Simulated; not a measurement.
System: K₂Se, space group Fm-3m (No. 225).

The given structure:
```cif
data_structure
_symmetry_space_group_name_H-M 'P 1'
_symmetry_Int_Tables_number 1
_cell_length_a 5.4278
_cell_length_b 5.4278
_cell_length_c 5.4278
_cell_angle_alpha 60.000
_cell_angle_beta 60.000
_cell_angle_gamma 60.000
_cell_volume 113.07
loop_
_atom_site_label
_atom_site_type_symbol
_atom_site_fract_x
_atom_site_fract_y
_atom_site_fract_z
_atom_site_occupancy
K1 K 0.25000 0.25000 0.25000 1
K2 K 0.75000 0.75000 0.75000 1
Se1 Se 0.00000 0.00000 0.00000 1
```

How it was computed, with an electronic-structure code: periodic Kohn-Sham DFT of a crystal at fixed atoms, scaled to the stated factor times the given cell, energy less spherical unpolarised free atoms. Level: LDA.

- method: all-electron LAPW
- relativity: scalar
- k mesh: 6×6×6
- occupations: Fermi–Dirac
- smearing width: 0.03 eV
- basis error target: 1 (meV/atom)
- nucleus: Gaussian

V(given) is 37.69 Å³/atom.

Describe the result: the energy less free atoms against V/V(given). The V/V(given) takes the values 0.94, 0.98, 1.00, 1.01, 1.04.

The energy less free atoms rises from −3.3000 eV/atom at V/V(given) 0.94 to −3.2692 eV/atom at 1.04.

```tsv
V/V(given)	energy less free atoms (eV/atom)
0.94	-3.3000
0.98	-3.2918
1.00	-3.2855
1.01	-3.2819
1.04	-3.2692
```

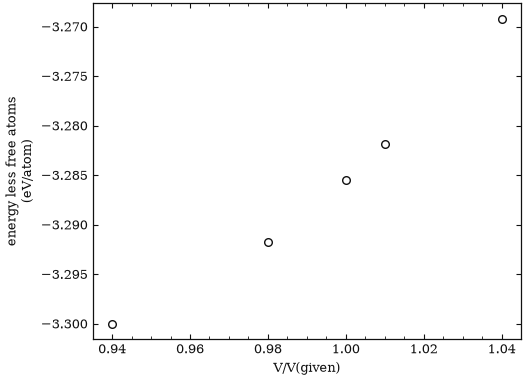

Keep in mind: the volumes run don't bracket the minimum of the energy, so any equilibrium value is extrapolated.

Time and hardware: 5 timed runs behind this (inputs of 3 atoms) took 8.3 to 20 s of wall time each (median 8.4 s), on one thread of Arm Neoverse V2. Launch command: `dft run input.yaml --threads 1 --pin off --max-ram 4096MiB --backend cpu --events-out ev --progress --plain --runs-dir out`. The hosts were shared, and the program was a development build.
